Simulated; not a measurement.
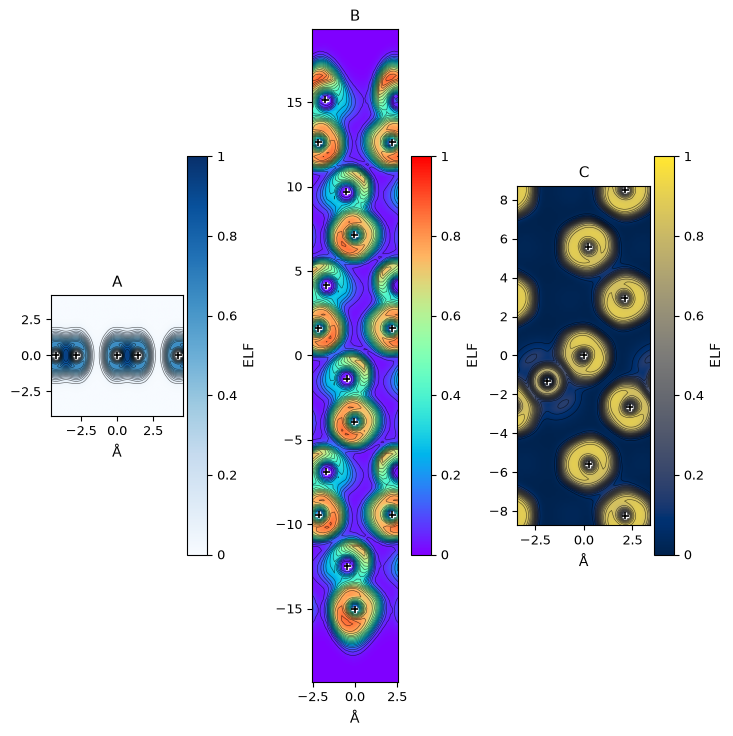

The electron localisation function of 3 systems, each on a plane through atoms (crosses mark nuclei in the plane).

These are results of DFT PBE+D3(BJ), scalar-relativistic, plane waves, PAW, not measurements.

System 1: WCl6, the (100) plane of the conventional cell. Space group R-3.

```
W Cl
1.0
    -3.06191    5.30339    0.00000
     6.12382    0.00000    0.00000
     0.00000    0.00000  -16.76406
W Cl
3 18
Direct
  0.33333 0.66667 0.66667
  0.66667 0.33333 0.33333
  0.00000 0.00000 0.00000
  0.30826 0.30542 0.92076
  0.64159 0.97209 0.58742
  0.97493 0.63875 0.25409
  0.99716 0.69174 0.92076
  0.33049 0.35841 0.58742
  0.66383 0.02507 0.25409
  0.69458 0.00284 0.92076
  0.02791 0.66951 0.58742
  0.36125 0.33617 0.25409
  0.02507 0.36125 0.74591
  0.35841 0.02791 0.41258
  0.69174 0.69458 0.07924
  0.33617 0.97493 0.74591
  0.66951 0.64159 0.41258
  0.00284 0.30826 0.07924
  0.63875 0.66383 0.74591
  0.97209 0.33049 0.41258
  0.30542 0.99716 0.07924
```

System 2: GeSe (slab), the (100) plane of the calculation cell, a cut from vacuum to vacuum. 

```xyz
24
Lattice="3.8300 0.0000 0.0000 0.0000 4.3800 0.0000 0.0000 0.0000 45.7588" Properties=species:S:1:pos:R:3 pbc="T T T"
Ge    2.8725    3.9455    7.7401
Se    0.9575    2.1900    7.8435
Se    2.8725    4.3703   10.2481
Ge    0.9575    1.7372   10.3900
Ge    2.8725    2.6905   13.1900
Se    0.9575    0.0336   13.4307
Se    2.8725    2.2228   15.7369
Ge    0.9575    0.4990   15.9799
Ge    2.8725    3.8857   18.7181
Se    0.9575    2.1635   18.9597
Se    2.8725    4.3527   21.2692
Ge    0.9575    1.6946   21.5108
Ge    2.8725    2.6854   24.2481
Se    0.9575    0.0273   24.4897
Se    2.8725    2.2165   26.7991
Ge    0.9575    0.4943   27.0407
Ge    2.8725    3.8810   29.7789
Se    0.9575    2.1572   30.0219
Se    2.8725    4.3464   32.3281
Ge    0.9575    1.6895   32.5688
Ge    2.8725    2.6428   35.3688
Se    0.9575    0.0097   35.5107
Se    2.8725    2.1900   37.9153
Ge    0.9575    0.4345   38.0187
```

System 3: C, the (110) plane of the calculation cell, a cut from vacuum to vacuum. 

```yaml
crystal:
  lattice:
    - [2.46100, 0.00000, 0.00000]
    - [-1.23050, 2.13129, 0.00000]
    - [0.00000, 0.00000, 23.80000]
  atoms:
    - { symbol: C, position: [0.00000, 0.00000, 0.37815] }
    - { symbol: C, position: [0.33333, 0.66667, 0.37815] }
```

Match each panel to its system.

Panel A is system 3, C: the plane holds C. C–C (1.42 Å): the ELF peaks at about 0.95 between the atoms. Panel B is system 2, GeSe: the plane holds Se and Ge. Ge–Se (2.54 Å): the ELF is about 0.70 at the midpoint. Panel C is system 1, WCl6: the plane holds W and Cl. W–Cl (2.30 Å): the ELF peaks at about 0.80 in the valence shell of Cl, 0.7 Å from its nucleus, and is about 0.40 at the midpoint.

Wall time of the runs: PBE+D3(BJ) cell relaxation (7 atoms), 18 s on 8 threads; PBE+D3(BJ) relaxation (2 runs, 2 to 24 atoms), 1.2 s to 11 min each on 4 to 8 threads. They ran on AMD EPYC 9R45 (Zen 5) or Arm Neoverse V1. Launch command of the longest: `dft run input.yaml --threads 4 --pin off --max-ram 11264MiB --backend cpu --events-out ev --progress --plain --runs-dir out`. The times give a sense of scale, and aren't a controlled comparison. The hosts were shared, and the program was a development build.
